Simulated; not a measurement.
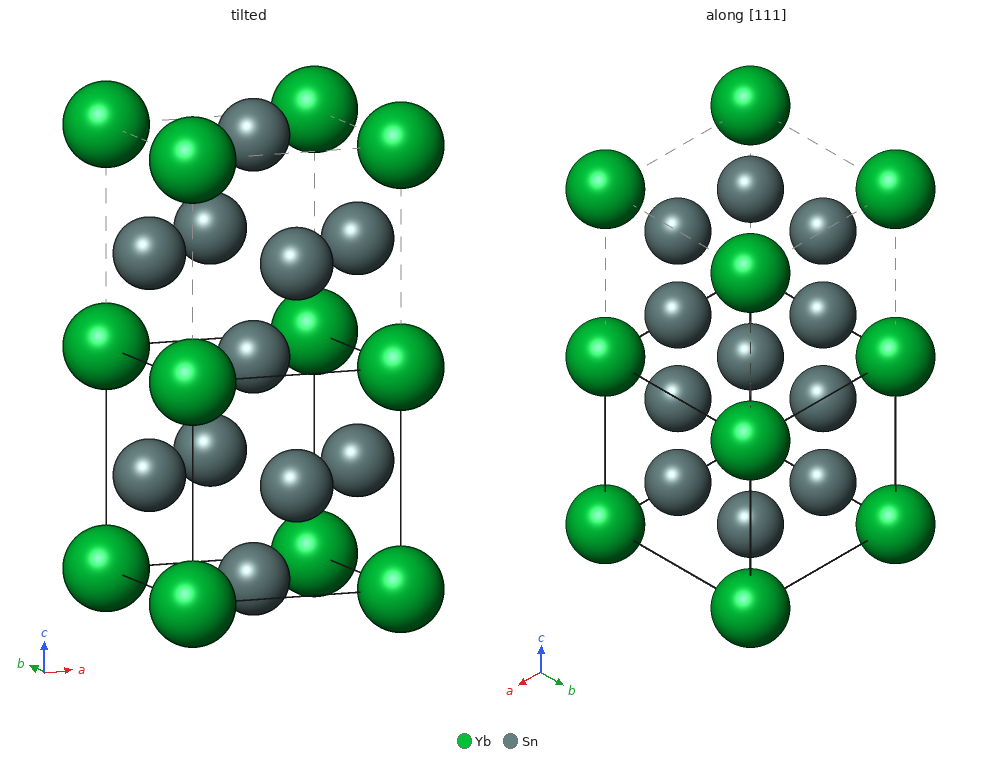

We look at a spheres-only model of the crystal slightly off an axis and along [111]. The solid frame is a single conventional unit cell within a 1×1×2 block. Cell: a = 4.683 Å, b = 4.683 Å, c = 4.683 Å, α = 90.00°, β = 90.00°, γ = 90.00°.

What can be read from this drawing?

The material is YbSn3. The structure has Pm-3m (No. 221) symmetry and a primitive cubic lattice. The structure is of the kind named Cu₃Au (L1₂) type. With Z = 1, the cell contains 1 Yb, 3 Sn. Each Yb has twelve Sn in a cuboctahedral arrangement at about 3.3 Å. Sn is coordinated by eight Sn and four Yb in a cuboctahedral arrangement (about 3.3 Å to Sn, 3.3 Å to Yb).

The starting point was a structure as deposited in the Crystallography Open Database. Earlier steps of the study may have refined or changed the cell and positions. It went into a calculation with the program.

The run behind this (4 atoms in its input) needed 71 s (wall time) on one thread (processor not recorded). The program was a development build.
